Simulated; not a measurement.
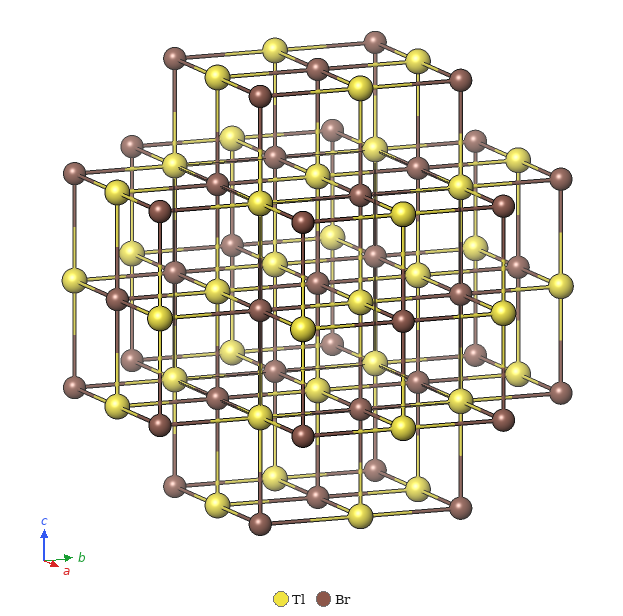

The figure gives a ball-and-stick picture of the atoms, viewed slightly off an axis. The lines enclose the conventional unit cell; boundary atoms appear with their images. Bonded atoms from the next cells complete the picture.

TlBr, rock salt (NaCl type), space group Fm-3m (No. 225), a = 6.603 Å, b = 6.603 Å, c = 6.603 Å, α = 90.00°, β = 90.00°, γ = 90.00°. The cell started as a structure listed in the Materials Project. Earlier steps of the study may have refined or changed the cell and positions. It was run through an electronic-structure code as a DFT input.

This one geometry was computed with an electronic-structure code (DFT, plane waves, PAW) at six levels of theory: PBE with spin-orbit coupling, PBE, dielectric-dependent PBE0 (fraction 1/eps_inf of PBE), r2SCANh, LC-wPBE and PBE0.

Q: How does the band gap change with the level of theory?

A: PBE with spin-orbit coupling: a gap of 1.79 eV, direct; PBE: a gap of 2.04 eV, direct; r2SCANh: a gap of 2.85 eV, direct; dielectric-dependent PBE0 (fraction 1/eps_inf of PBE): a gap of 3.08 eV, direct; PBE0: a gap of 3.36 eV, direct; LC-wPBE: a gap of 6.97 eV, direct.

Q: Collect the results in a table.

A:
| level | cutoff (eV) | k-mesh of the run's cell | gap (eV) | pressure (GPa) |
| --- | --- | --- | --- | --- |
| PBE with spin-orbit coupling | 420 | 6×6×6 | 1.79 | 1.3 |
| PBE | 420 | 6×6×6 | 2.04 | 1.5 |
| dielectric-dependent PBE0 (fraction 1/eps_inf of PBE) | 420 | 4×4×4 | 3.08 | 1.4 |
| r2SCANh | 500 | 4×4×4 | 2.85 | 0.9 |
| LC-wPBE | 420 | 4×4×4 | 6.97 | 1.2 |
| PBE0 | 420 | 4×4×4 | 3.36 | 1.4 |

Gaps are taken on the k-mesh, the band path or extra points of each run.

Time and hardware: 6 timed runs behind this (inputs of 2 atoms) took 2.8 to 65 s of wall time each (median 38 s), on 2 threads of Arm Neoverse N1. Among them: PBE band structure, 2.8 s; LC-wPBE single point, 29 s; PBE0 single point, 47 s; r2SCANh single point, 65 s. Launch command: `dft run input.yaml --threads 2 --pin off --max-ram 2211MiB --backend cpu --events-out ev --progress --plain --runs-dir out`. Each time covers all that its run computed. The hosts were shared, so the times are rough. The program was a development build.
